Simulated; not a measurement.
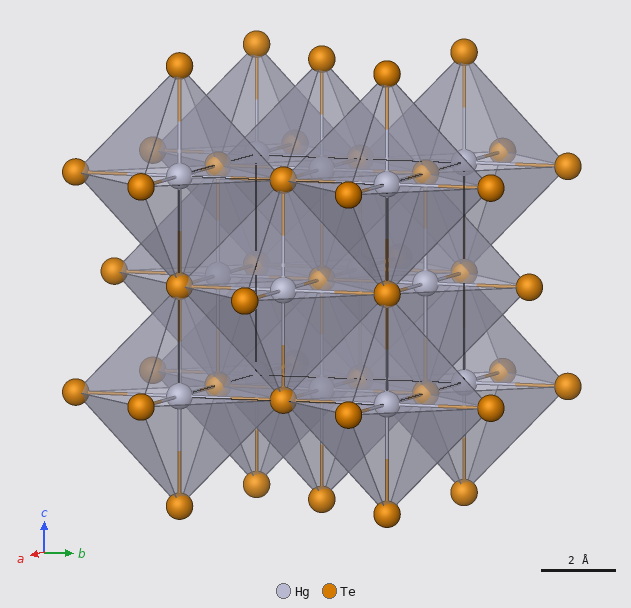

An orthographic polyhedral view of the structure, slightly off an axis. The conventional unit cell is outlined; an atom on or near a face, edge or corner is repeated at each equivalent position. Some neighbours outside the box are added.

HgTe, rock salt (NaCl type), space group Fm-3m (No. 225), a = 6.040 Å, b = 6.040 Å, c = 6.040 Å, α = 90.00°, β = 90.00°, γ = 90.00°. Its origin is a structure as deposited in the Crystallography Open Database. Earlier steps of the study may have refined or changed the cell and positions. It was run through an electronic-structure code as a DFT input.

This one geometry was computed with an electronic-structure code (DFT, plane waves, PAW) at four levels of theory: r2SCAN, PBE+D3(BJ), PBEsol and PBE+D3(BJ) with spin-orbit coupling.

### Which level gives the highest pressure at this volume, and what does that say about its equilibrium volume?

Highest: r2SCAN (1.5 GPa), which points to the largest equilibrium volume. Lowest, with the smallest volume: PBEsol (-1.0 GPa). Levels within 0.5 GPa of each other can't be told apart.

### How does the band gap change with the level of theory?

All levels give a metal.

### Collect the results in a table.

| level | cutoff (eV) | k-mesh of the run's cell | gap (eV) | pressure (GPa) |
| --- | --- | --- | --- | --- |
| r2SCAN | 500 | 12×12×12 | metal | 1.5 |
| PBE+D3(BJ) | 420 | 12×12×12 | metal | 0.0 |
| PBEsol | 420 | 12×12×12 | metal | -1.0 |
| PBE+D3(BJ) with spin-orbit coupling | 420 | 12×12×12 | metal | -0.3 |

Gaps are taken on the k-mesh or band path of each run.

Wall times with 2 atoms in the input: PBE+D3(BJ) single point, 17 s; PBEsol single point, 26 s; r2SCAN single point, 47 s; PBE+D3(BJ) single point with spin-orbit coupling, 71 s. They ran on one thread of Arm Neoverse V1 or Intel Xeon 6975P-C (Granite Rapids). Launch command: `dft run input.yaml --threads 1 --pin off --max-ram 2560MiB --backend cpu --events-out ev --progress --plain --runs-dir out`. Each time covers all that its run computed. The hosts were shared, and the program was a development build.
